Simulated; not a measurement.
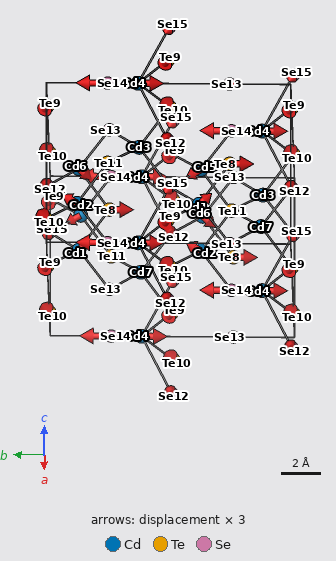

This is a relaxation of a defect cell of composition Cd7Te4Se4 (started half-way along a vacancy jump, in the symmetry of that start). The starting structure is drawn; red arrows show the displacements, magnified 3 times.

A ball-and-stick model of the conventional cell (2 times the calculation's cell), seen from a free direction. Lengths and directions refer to the drawn axes.

Computed with an electronic-structure code, DFT PBE, scalar-relativistic, plane waves, PAW. Set-up: plane-wave cutoff 420 eV; k-point mesh 4 × 4 × 4; occupations gaussian; smearing width 0.05 eV; no spin polarisation; atoms relaxed in a fixed cell; force threshold 0.02 eV/Å; at most 60 steps.

> What happened in the run?

The energy falls by 14.479 eV per cell of the calculation in 6 accepted moves (7 points after the start). Largest force component: 41 eV/Å at the start, 0.016 eV/Å at the end. 1 step only repeated the SCF at the same geometry. Se14 moves most: 0.57 Å along +b. Largest moves by element: Se 0.57 Å, Cd 0.46 Å, Te 0.44 Å. The cell stays as it was. Among the contacts that change: Cd4–Se14 1.604 → 2.635 Å, Cd4–Te10 3.577 → 3.042 Å, Cd4–Se12 3.586 → 3.215 Å, Cd2–Te10 2.839 → 3.002 Å. Bond angles that change, for instance: Te9–Cd1–Se15 109.3° → 93.0°, Cd2–Se14–Cd5 107.5° → 121.2°, Te8–Cd1–Te9 106.0° → 119.2°. Cost: 8.7 min on 4 threads of Intel(R) Xeon(R) Platinum 8488C (Sapphire Rapids) (shared host), peak memory 2.9 GiB.
